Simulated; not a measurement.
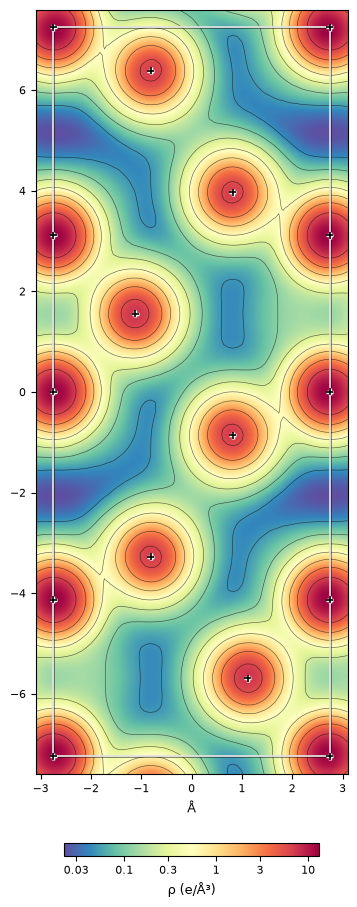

The valence pseudo-density on a plane through atoms (crosses mark nuclei in the plane).

These are results of an electronic-structure code, DFT, r2SCAN+rVV10, plane waves, PAW, not measurements.

Candidates:
A. K2MgF4, a = 6.27 Å, b = 6.27 Å, c = 8.22 Å, α = 90.00°, β = 90.00°, γ = 90.00°. Space group I-42m; a cell that goes back to a database of computed crystals (as listed there, or changed since), not necessarily the ambient phase; started from the Cu2HgI4-121 prototype, which need not be the ambient phase.
B. In2O3, a = 5.50 Å, b = 5.50 Å, c = 14.49 Å, α = 90.00°, β = 90.00°, γ = 120.00°. Space group R-3c; a cell that goes back to a database of computed crystals (as listed there, or changed since), not necessarily the ambient phase; started from the database structure prototype, which need not be the ambient phase.
C. SnPb2Se3, a = 4.30 Å, b = 4.30 Å, c = 10.57 Å, α = 90.00°, β = 90.00°, γ = 120.00°. Space group P-3m1; a cell that goes back to a database of computed crystals (as listed there, or changed since), not necessarily the ambient phase; started from the CaSm2S3-164 prototype, which need not be the ambient phase.

Which candidate gave the map?

Candidate B: In2O3 on the (010) plane of the conventional cell, which holds In and O. In–O (2.12 Å): ρ is about 0.55 e/Å³ halfway. In–O (2.25 Å): ρ at the midpoint is about 0.41 e/Å³.

Wall-clock times: r2SCAN+rVV10 relaxation (10 atoms), 42 s on 4 threads; r2SCAN+rVV10 single point (2 runs, 6 to 7 atoms), 13 to 88 s each on 2 to 4 threads. They ran on Arm Neoverse N1 or Arm Neoverse V2. Each time covers all that its run computed. The hosts were shared, so the times are rough. The program was a development build.
